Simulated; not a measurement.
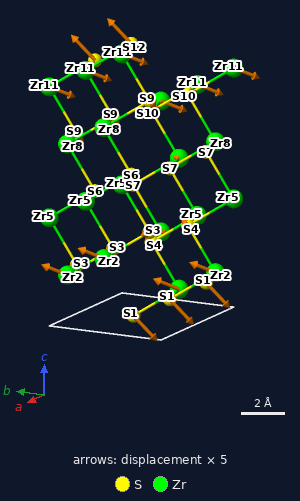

This is a relaxation of a slab of composition ZrS$_{2}$ (cut from the P-3m1 phase). The starting structure is drawn; orange arrows show the displacements, magnified 5 times.

Style: ball-and-stick. Shown: the 2 × 1 repeat of the cell, outlined in the plane, without the vacuum, from a free direction.

Case: (1 0 0) slab, atoms relaxed. The slab is the (1 0 0) face of ZrS2.

Method: DFT PBEsol, scalar-relativistic, plane waves, PAW.

Input file:
```yaml
crystal:
  lattice:
    - [3.6278318672, 0.0, 0.0]
    - [0.0, 5.885697768, 0.0]
    - [0.0, 0.0, 26.519913378]
  atoms:
    - { symbol: S, position: [0.0, 0.2468154577, 0.2828063536] }
    - { symbol: Zr, position: [0.5, 0.0, 0.3222961075] }
    - { symbol: S, position: [0.0, 0.7531845423, 0.3617858614] }
    - { symbol: S, position: [0.5, 0.2468154577, 0.4012756153] }
    - { symbol: Zr, position: [0.0, 0.0, 0.4407653692] }
    - { symbol: S, position: [0.5, 0.7531845423, 0.4802551231] }
    - { symbol: S, position: [0.0, 0.2468154577, 0.5197448769] }
    - { symbol: Zr, position: [0.5, 0.0, 0.5592346308] }
    - { symbol: S, position: [0.0, 0.7531845423, 0.5987243847] }
    - { symbol: S, position: [0.5, 0.2468154577, 0.6382141386] }
    - { symbol: Zr, position: [0.0, 0.0, 0.6777038925] }
    - { symbol: S, position: [0.5, 0.7531845423, 0.7171936464] }
basis:
  ecutwfc: 420
kpoints:
  mp_grid: { grid: [7, 5, 1] }
hamiltonian:
  xc: pbesol
scf:
  occupations: { method: gaussian, width: 0.05 }
output:
  forces: true
  eigenvalues: true
relax:
  adjacent_minimum: "off"
  f_tol: 0.02
  max_steps: 60
efield:
  axis: 3
  dipole_correction: true
```

### What happened in the run?

The largest moves relative to the layer's centre, 0.34 Å, are those of S1 and S12. S1 goes at 50° to the normal (−c side). By element the largest moves are S 0.34 Å, Zr 0.29 Å. The cell doesn't change. Among the contacts that change: S1–Zr2 2.549 → 2.431 Å, S9–Zr11 2.549 → 2.440 Å, S10–Zr11 2.549 → 2.612 Å, S3–Zr5 2.549 → 2.495 Å. Among the angles between lasting bonds that change: S1–Zr2–S3 180.0° → 161.7°, S1–Zr2–S4 90.7° → 106.2°, S1–Zr2–S1 90.7° → 96.5°. Over 5 accepted moves (6 points after the start) the energy falls by 0.721 eV per cell of the calculation. Largest force component: 2.1 eV/Å at the start, 0.013 eV/Å at the end. 1 step only repeated the SCF at the same geometry. The run took roughly 4 core-minutes on a shared host.
